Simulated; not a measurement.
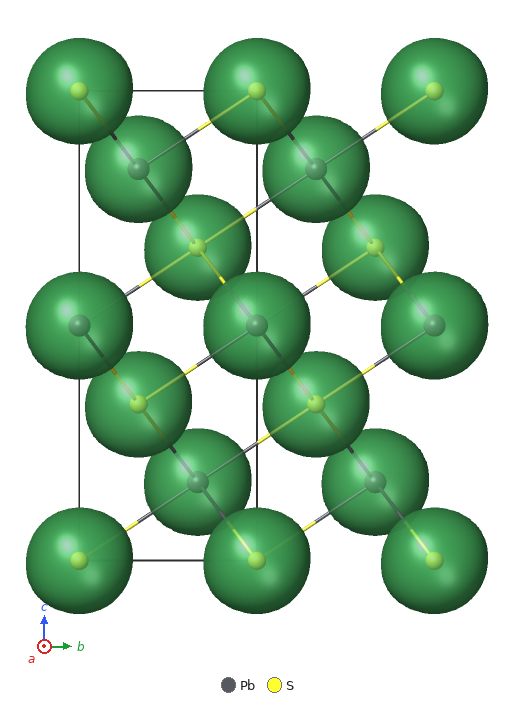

The picture shows: PbS. Isosurface of the valence charge density (pseudo) at 0.3 e/Å³ (green), seen along the a axis. Sticks mark near contacts.

Space group R3m; a cell that goes back to a database of computed crystals (as listed there, or changed since), not necessarily the ambient phase; computed pressure about −6 GPa in this cell.

Level of theory: DFT r2SCAN, scalar-relativistic, plane waves, PAW.

Core electrons are frozen (PAW), and the valence fields are smoothed inside the atomic spheres.

**How is the density connected at this value?**

At this value the density breaks into separate islands; it holds about 75 % of the electrons treated as valence (semicore included). It bridges none of the near contacts. It is pinched off along the shortest Pb–S (3.12 Å) contacts. On the grid the lowest density along these lines, outside the cores, is 0.17 e/Å³ (Pb–S, 3.12 Å).

Timing: the r2SCAN single point behind this (2 atoms in its input) took 20 s of wall time on one thread of Arm Neoverse V2, with a peak memory of 0.53 GiB. The host was shared, so the time is rough. The program was a development build.
